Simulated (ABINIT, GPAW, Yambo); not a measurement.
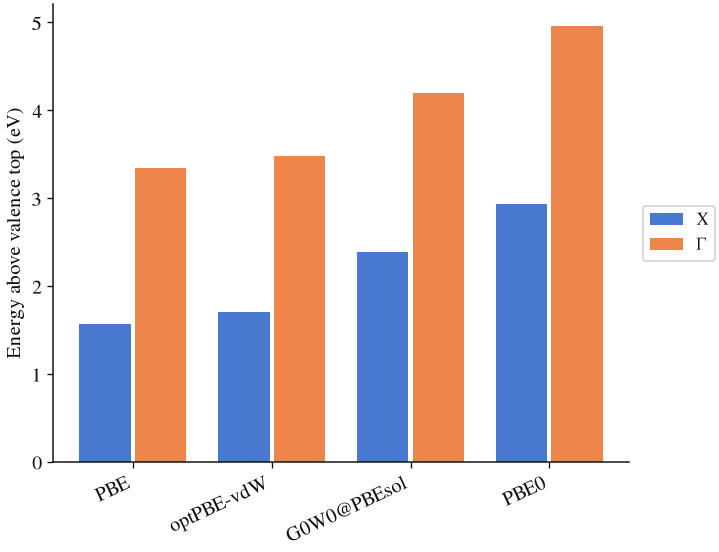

Lowest conduction level at each named k point, counted from the valence-band top at Γ, by several methods on one cell of zincblende AlP, space group F-43m (No. 216), 2 atoms in the primitive cell; cubic a = 5.451 Å. All runs are without spin-orbit coupling and carry no moments.

```
     method  program  X (eV)  Γ (eV)
        PBE   ABINIT    1.57    3.34
 optPBE-vdW     GPAW    1.70    3.48
G0W0@PBEsol    Yambo    2.39    4.20
       PBE0   ABINIT    2.94    4.96
```

**What does G0W0@PBE give? It was run as: PBE, GPAW PAW data sets (gpaw-data 1.2.1), 4×4×4 k mesh, 450 eV cutoff, Fermi-Dirac smearing of 0.001 eV (GPAW), G0W0 with response cutoff 250 eV, frequency model plasmon pole and response bands 363, extrapolated in the response cutoff.**

It starts from PBE, whose row gives 1.57 eV at X in another program. G0W0@PBE gives 2.36 eV at X and 4.30 eV at Γ, which is +0.79 eV from PBE at X.

**How do the methods rank at X?**

From low to high: PBE 1.57, optPBE-vdW 1.70, G0W0@PBE 2.36, G0W0@PBEsol 2.39, PBE0 2.94 eV. Too close to rank are G0W0@PBE against G0W0@PBEsol (different programs, potentials, meshes, cutoffs and GW settings).

**Do the methods agree on which of these conduction levels is lowest?**

Yes: all put it at X.

Settings. PBE: JTH PAW PBE v2.0, 8×8×8 k mesh, 544 eV cutoff, Fermi-Dirac smearing of 0.05 eV (ABINIT 10.8.3 (patched build)). optPBE-vdW: GPAW PAW data sets (gpaw-data 1.2.1), 8×8×8 k mesh, 600 eV cutoff, Fermi-Dirac smearing of 0.05 eV (GPAW). G0W0@PBEsol: PBEsol, PseudoDojo 0.4.1 SR PBEsol standard, 6×6×6 k mesh, 599 eV cutoff, fixed occupations (Yambo 5.3.0), G0W0 with frequency dependence of W plasmon pole, bands in the response 154, bands in the self-energy 154, cutoff of the response matrix 8 Ry and cutoff of exchange and Vxc 44 Ry. PBE0: SPMS NC PBE v1.0, 6×6×6 k mesh, 381 eV cutoff, fixed occupations (ABINIT 10.8.3 (patched build)).

These are five of the 24 methods that were run on this cell. Runs that lie over 0.07 eV from the median of the programs for their method weren't drawn. The runs come from different programs and meshes, which adds differences of its own. LDA, GGA and most meta-GGA functionals understate gaps. optPBE-vdW: the PAW data sets were made with another functional. G0W0@PBE: the k mesh is coarse, so the values aren't converged. G0W0@PBE: the quasiparticle gap is taken among the few k points that were corrected. G0W0@PBE: the long-wavelength limit can be off by a per cent or two. G0W0@PBEsol: the k mesh is thin for GW. PBE0: the potentials were made for another functional. PBE0: the k mesh is thin for exact exchange. The GW runs differ in bands or cutoffs. The GW values that aren't extrapolated fall short of the basis limit.

Cost (inputs of 2 atoms), wall time: optPBE-vdW band structure in GPAW, 25 s on one thread. Time covers all that its run computed. The hosts were shared with other jobs, which can slow a run.
